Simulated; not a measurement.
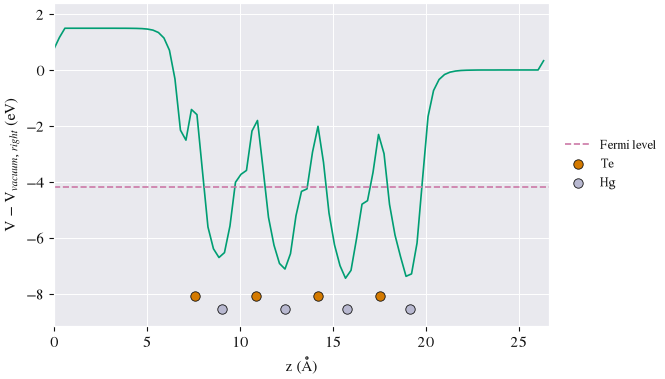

Plane-averaged electrostatic potential energy of an electron across the slab; circles at the bottom mark the heights of the atoms (positions after relaxation).

The material is a (100) slab cut from HgTe (F-43m), ended by Hg above and Te below, 8 atoms in the cell; a = 4.70 Å, b = 4.70 Å, c = 26.64 Å, α = 90.00°, β = 90.00°, γ = 90.00°.

Computed with an electronic-structure code: DFT PBE, scalar-relativistic, plane waves, PAW, no spin polarisation, 8×8×1 k mesh, 420 eV cutoff.

### Read off the work function of each face.

The work function is 4.19 eV at the right face and 5.68 eV at the left.

### Do the two faces differ, and what does that say about the slab's dipole?

The vacuum level is 1.49 eV higher at the left than at the right, so the slab carries a dipole along its normal; the ramp in the vacuum, at or near the edge of the plot, is the dipole correction that keeps each side flat.

### How thick are slab and vacuum?

The outermost atoms are 11.6 Å apart, which leaves 15.1 Å of vacuum in a cell 26.6 Å high.

Spin-orbit coupling is left out, which matters for Hg.

The PBE relaxation behind this (8 atoms in its input) took 6 min of wall time on one thread of Intel Xeon 6975P-C (Granite Rapids), with a peak memory of 1.3 GiB. Command: `dft run input.yaml --threads 1 --pin off --max-ram 2560MiB --backend cpu --events-out ev --progress --plain --runs-dir out`. The host was shared with other jobs. The program was a development build.
